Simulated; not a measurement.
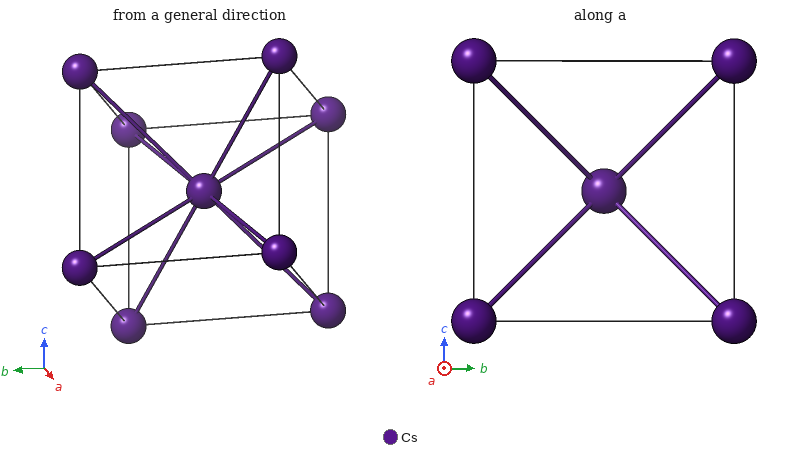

This ball-and-stick model is shown from a general direction and along the a axis. One drawn cell (a repeat of the simulation cell) is outlined, and atoms on its boundary appear in each equivalent place.

The lattice constants are a = 6.11 Å, b = 6.30 Å, c = 6.30 Å, α = 90.04°, β = 89.80°, γ = 89.80°.

Bonding distances used: Cs–Cs up to 5.95 Å (cut-off distances).

Q: How many atoms belong to the cell?

A: 2 (caesium), counting shared atoms by their share.

Q: Give the coordination environment of Cs.

A: Eight Cs in a cubic arrangement at about 5.4 Å.

Q: What extended units do the bonds make?

A: The bonds build a three-dimensional framework.

Q: Name the symmetric structure of which this is a distorted version.

A: Strictly the space group is C2/m (No. 12, within 0.01 Å). It is a distorted form of a body-centred cubic structure, space group Im-3m (No. 229) within 0.25 Å: body-centred cubic (W type).

Starting structure: a structure listed in the Materials Project. Earlier steps of the study may have refined or changed the cell and positions. It was set up as input for a calculation with the program.

The run behind this was stopped at its time limit after 5.7 min of wall time on one thread (processor not recorded). The program was a development build.
